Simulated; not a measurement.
Given this structure:

```cif
data_structure
_symmetry_space_group_name_H-M 'P 4/m m m'
_symmetry_Int_Tables_number 123
_cell_length_a 4.0024
_cell_length_b 4.0024
_cell_length_c 3.8508
_cell_angle_alpha 90.000
_cell_angle_beta 90.000
_cell_angle_gamma 90.000
_cell_volume 61.69
loop_
_atom_site_label
_atom_site_type_symbol
_atom_site_symmetry_multiplicity
_atom_site_Wyckoff_symbol
_atom_site_fract_x
_atom_site_fract_y
_atom_site_fract_z
_atom_site_occupancy
Ba1 Ba 1 d 0.50000 0.50000 0.50000 1
Ti1 Ti 1 a 0.00000 0.00000 0.00000 1
O1 O 1 b 0.00000 0.00000 0.50000 1
O2 O 2 f 0.50000 0.00000 0.00000 1
```

**What would you see if this were drawn?**

Formula: BaTiO3. It is primitive tetragonal, space group P4/mmm (No. 123). The cell has 5 atoms, namely 1 Ba, 1 Ti, 3 O. Each Ba atom is coordinated by twelve O in a cuboctahedral arrangement at 2.78 to 2.83 Å. Ti is surrounded by six O in an octahedral arrangement at 1.93 to 2.00 Å. Each O is bonded to four Ba and two Ti in a distorted octahedral arrangement (2.78 to 2.83 Å to Ba, 1.93 to 2.00 Å to Ti). The bonds build a three-dimensional framework.

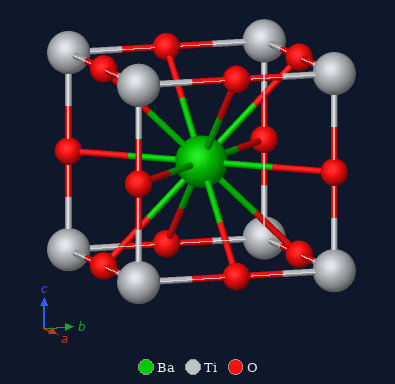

Ball-and-stick drawing of the structure, looking slightly off an axis. The frame is the conventional unit cell; atoms at its boundary are shown with their periodic copies.

It goes back to a structure listed in the Materials Project. It was relaxed with DFT PBEsol, scalar-relativistic, plane waves, PAW under a constraint or pressure on the cell, so some stress remains.

Cost: the PBEsol cell relaxation behind this (5 atoms in its input) needed 31 s of wall time on one thread of Arm Neoverse V1, with a peak memory of 0.41 GiB. Command: `dft run input.yaml --threads 1 --pin off --max-ram 2560MiB --backend cpu --events-out ev --progress --plain --runs-dir out`. The host was shared, and the program was a development build.
